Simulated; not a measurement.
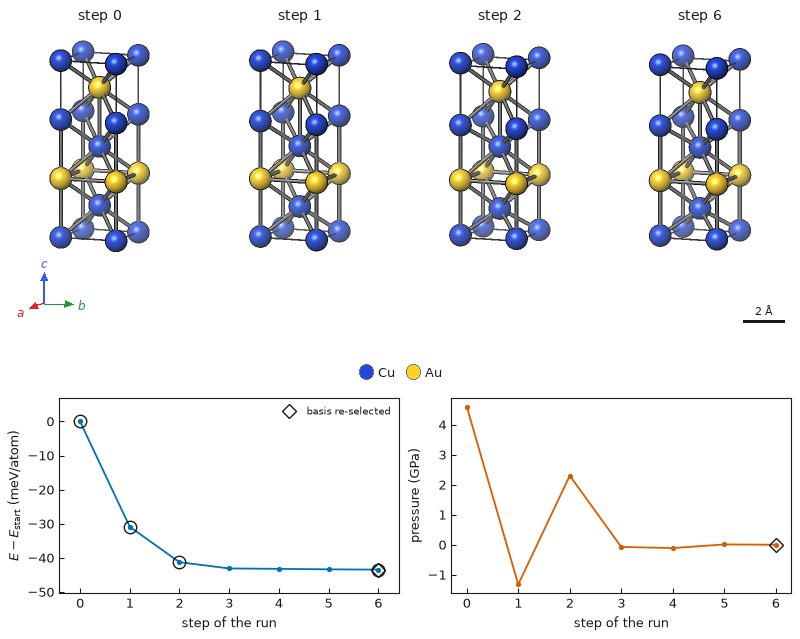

Frames of a relaxation of solid Cu2Au (set up in I4/mmm), marked on the history of the run. A ball-and-stick model of the conventional cell (2 times the calculation's cell), seen slightly off an axis. Lengths and directions refer to the drawn axes.

Case: 2 of 3 Au sites taken by Cu, cell and atoms relaxed.

Theory: DFT PBEsol, scalar-relativistic, plane waves, PAW.

Input
```yaml
crystal:
  lattice:
    - [0.0, 0.0, -2.9687144042]
    - [-2.9687144042, 0.0, 0.0]
    - [1.4843572021, 4.4530716063, 1.4843572021]
  atoms:
    - { symbol: Cu, position: [0.6666666667, 0.6666666667, 0.3333333333] }
    - { symbol: Cu, position: [0.0, 0.0, 0.0] }
    - { symbol: Au, position: [0.3333333333, 0.3333333333, 0.6666666667] }
basis:
  ecutwfc: 420
kpoints:
  mp_grid: { grid: [14, 14, 14] }
hamiltonian:
  xc: pbesol
scf:
  occupations: { method: gaussian, width: 0.1 }
output:
  forces: true
  stress: true
  eigenvalues: true
relax:
  adjacent_minimum: "off"
  f_tol: 0.015
  max_steps: 60
  cell: { stress_tol: 0.15 }
```

Launched with:
```bash
dft run input.yaml --threads 1 --pin off --max-ram 2560MiB --backend cpu --events-out ev --progress --plain --runs-dir out
```

Describe the path.

Answer. The largest moves relative to the cell, 0.10 Å, are those of Cu1 and Cu2. Cu1 goes along −c. Au stays in place. The volume changes by +1.3 %, with a = b 2.969 → 3.040 Å (+2.4 %), c 8.906 → 8.609 Å (−3.3 %). Among the contacts that change: Cu1–Au3 2.969 → 2.769 Å, Cu1–Cu2 2.571 → 2.478 Å, Au3–Au3 2.969 → 3.040 Å, Cu1–Au3 (another image) 2.571 → 2.641 Å. The space group stays I4/mmm (No. 139). Over 5 accepted moves (6 points after the start) the energy falls by 43.4 meV per atom. The largest force component goes from 1.1 to 0.00015 eV/Å. The pressure goes from 4.60 to 0.00 GPa. At 1 point the geometry stayed and the basis and grid were re-selected for the new cell (energy shift of 0.1 meV per atom at most each time). Cost: 93 s on 1 thread of Intel(R) Xeon(R) Platinum 8488C (Sapphire Rapids) (shared host), peak memory 0.57 GiB. Energy changes below include the shifts from bases selected anew. From step 0 to 1: Cu atoms move most (0.05 Å), volume +2.5 %, energy −30.9 meV per atom. From step 1 to 2: Cu atoms move most (0.07 Å), volume −2.5 %, energy −10.4 meV per atom. From step 2 to 6: Cu atoms move most (0.02 Å), volume +1.4 %, energy −2.2 meV per atom.

```csv
step,"E − E(0), meV/atom","largest force component, eV/Å","pressure, GPa","volume, Å³/atom",note
0,0.00,1.0712,4.60,13.082,
1,-30.88,0.5031,-1.32,13.410,
2,-41.25,0.1353,2.30,13.074,
3,-43.08,0.0100,-0.07,13.256,
4,-43.21,0.0077,-0.11,13.261,
5,-43.35,0.0003,0.01,13.257,
6,-43.43,0.0001,0.00,13.257,"same geometry, new basis"
```
